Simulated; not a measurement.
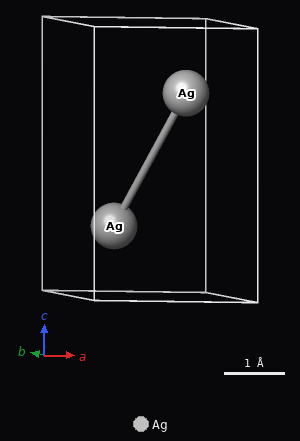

Phonons of crystalline Ag relaxed at 8 GPa, space group P6₃/mmc (No. 194), at the zone centre. A ball-and-stick model of the cell of the calculation, seen from a free direction.

All numbers below come from an electronic-structure code, DFT PBEsol, scalar-relativistic, plane waves, PAW.

The input:
```yaml
crystal:
  lattice:
    - [2.8098979741, 0.0, 0.0]
    - [-1.404948987, 2.4334430276, 0.0]
    - [0.0, 0.0, 4.6089627018]
  atoms:
    - { symbol: Ag, position: [0.3333333333, 0.6666666667, 0.25] }
    - { symbol: Ag, position: [0.6666666667, 0.3333333333, 0.75] }
basis:
  ecutwfc: 420
kpoints:
  mp_grid: { grid: [18, 18, 10] }
hamiltonian:
  xc: pbesol
scf:
  occupations: { method: fermi_dirac, width: 0.15 }
output:
  eigenvalues: true
phonons:
  method: dfpt
  eigenvectors: true
```

Launched with:
```bash
dft run input.yaml --threads 1 --pin off --max-ram 3072MiB --backend cpu --events-out ev --progress --plain --runs-dir out
```

The frequencies depend somewhat on the k-mesh and the smearing.

> Which optical modes does it have, at what frequencies, and is it stable there?

The calculation's cell holds 2 atoms, so there are 3 optical modes, in 2 levels. The optical modes span E₂g + B₁g. No level is unstable.

```tsv
level	symmetry	frequency (cm⁻¹)	activity
1	E₂g	80	Raman-active
2	B₁g	205	silent
```

The modes drawn as arrows (one member of each degenerate set):

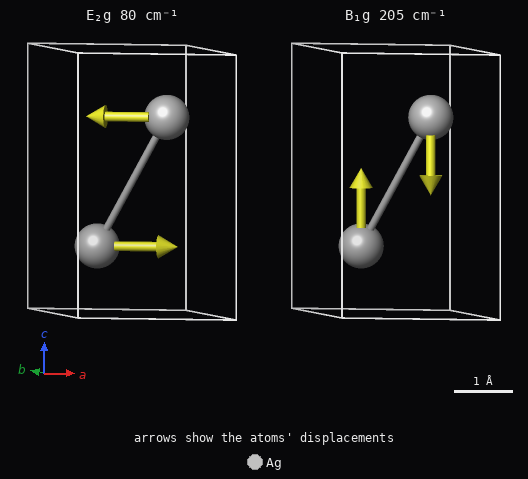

Run time: the PBEsol phonon run behind this needed 53 s on one thread of Intel Xeon 6975P-C (Granite Rapids), with a peak memory of 1.3 GiB. The host was shared, so the time is rough. The program was a development build.
